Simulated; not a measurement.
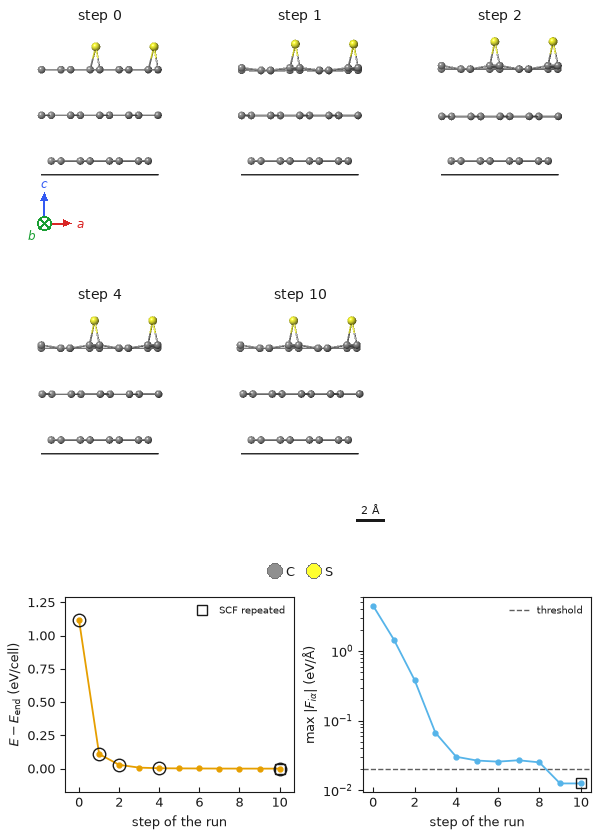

Frames of a constrained relaxation of a slab of composition C$_{24}$S (cut from the R-3m phase), marked on the history of the run. The picture is a ball-and-stick view of the 2 × 1 repeat of the cell, outlined in the plane, without the vacuum, seen along the b axis.

Case: S put near a bridge C-C site. The slab is the (0 0 1) face of C with S on it. 8 atoms are held fixed.

Level of theory: DFT PBE+D3(BJ), scalar-relativistic, plane waves, PAW.

The input:
```yaml
crystal:
  lattice:
    - [4.9300990166, 0.0, 0.0]
    - [-2.4650495083, 4.2695909915, 0.0]
    - [0.0, 0.0, 25.6987123416]
  atoms:
    - { symbol: C, position: [0.8333333333, 0.6666666667, 0.3307558716] }
    - { symbol: C, position: [0.8333333333, 0.1666666667, 0.3307558716] }
    - { symbol: C, position: [0.3333333333, 0.6666666667, 0.3307558716] }
    - { symbol: C, position: [0.3333333333, 0.1666666667, 0.3307558716] }
    - { symbol: C, position: [0.6666666667, 0.3333333333, 0.3308185209] }
    - { symbol: C, position: [0.6666666667, 0.8333333333, 0.3308185209] }
    - { symbol: C, position: [0.1666666667, 0.3333333333, 0.3308185209] }
    - { symbol: C, position: [0.1666666667, 0.8333333333, 0.3308185209] }
    - { symbol: C, position: [0.1666666667, 0.8333333333, 0.4610562199] }
    - { symbol: C, position: [0.1666666667, 0.3333333333, 0.4610562199] }
    - { symbol: C, position: [0.6666666667, 0.8333333333, 0.4610562199] }
    - { symbol: C, position: [0.6666666667, 0.3333333333, 0.4610562199] }
    - { symbol: C, position: [0.0, 0.5, 0.4611188691] }
    - { symbol: C, position: [0.0, 0.0, 0.4611188691] }
    - { symbol: C, position: [0.5, 0.5, 0.4611188691] }
    - { symbol: C, position: [0.5, 0.0, 0.4611188691] }
    - { symbol: C, position: [0.5, 0.0, 0.5913565682] }
    - { symbol: C, position: [0.5, 0.5, 0.5913565682] }
    - { symbol: C, position: [0.0, 0.0, 0.5913565682] }
    - { symbol: C, position: [0.0, 0.5, 0.5913565682] }
    - { symbol: C, position: [0.3333333333, 0.6666666667, 0.5914192174] }
    - { symbol: C, position: [0.3333333333, 0.1666666667, 0.5914192174] }
    - { symbol: C, position: [0.8333333333, 0.6666666667, 0.5914192174] }
    - { symbol: C, position: [0.8333333333, 0.1666666667, 0.5914192174] }
    - { symbol: S, position: [-0.0670644391, 0.0915308399, 0.6567921426], spin: 2.0 }
basis:
  ecutwfc: 420
kpoints:
  mp_grid: { grid: [6, 6, 1] }
hamiltonian:
  xc: pbe
  dispersion: d3bj
scf:
  occupations: { method: gaussian, width: 0.05 }
output:
  forces: true
  eigenvalues: true
  populations: true
magnetization:
  spin_polarized: true
relax:
  adjacent_minimum: "off"
  f_tol: 0.02
  max_steps: 70
  constraints: [{ sites: [0, 1, 2, 3, 4, 5, 6, 7] }]
efield:
  axis: 3
  dipole_correction: true
  ramp_width: 0.04
```

Run as
```bash
dft run input.yaml --threads 4 --pin off --max-ram 10240MiB --backend cpu --events-out ev --progress --plain --runs-dir out
```

Question: Describe the path.

Answer: The largest move is that of S25, 0.44 Å at 33° to the normal (+c side). By element the largest moves are S 0.44 Å, C 0.34 Å. The cell stays as it was. Some distances before and after: C22–S25 2.475 → 2.779 Å, C19–S25 1.814 → 1.936 Å, C24–S25 1.839 → 1.928 Å, C19–C24 1.423 → 1.467 Å. Among the angles between lasting bonds that change: C22–C19–S25 99.0° → 109.4°, C20–C24–S25 100.1° → 109.2°, C23–C19–S25 102.4° → 109.4°. Over 9 accepted moves (10 points after the start) the energy falls by 1.114 eV per cell of the calculation. Largest force component: 4.5 eV/Å at the start, 0.013 eV/Å at the end. 1 step only repeated the SCF at the same geometry. The program noted that the starting moments weren't kept. From step 0 to 1: S25 moves most (0.19 Å), energy −1.004 eV per cell of the calculation. From step 1 to 2: S25 moves most (0.19 Å), energy −81.2 meV per cell of the calculation. From step 2 to 4: C atoms move most (0.10 Å), energy −25.5 meV per cell of the calculation. From step 4 to 10: C atoms move most (0.14 Å), energy −2.9 meV per cell of the calculation.

Limits of the set-up: the periodic images lie only 4.9 Å apart, so the values are limited by the cell's size.

Cost: the PBE+D3(BJ) relaxation behind this (25 atoms in its input) needed 5 min on 4 threads of Intel Xeon 6975P-C (Granite Rapids), with a peak memory of 2.1 GiB. The host was shared with other jobs. The program was a development build.
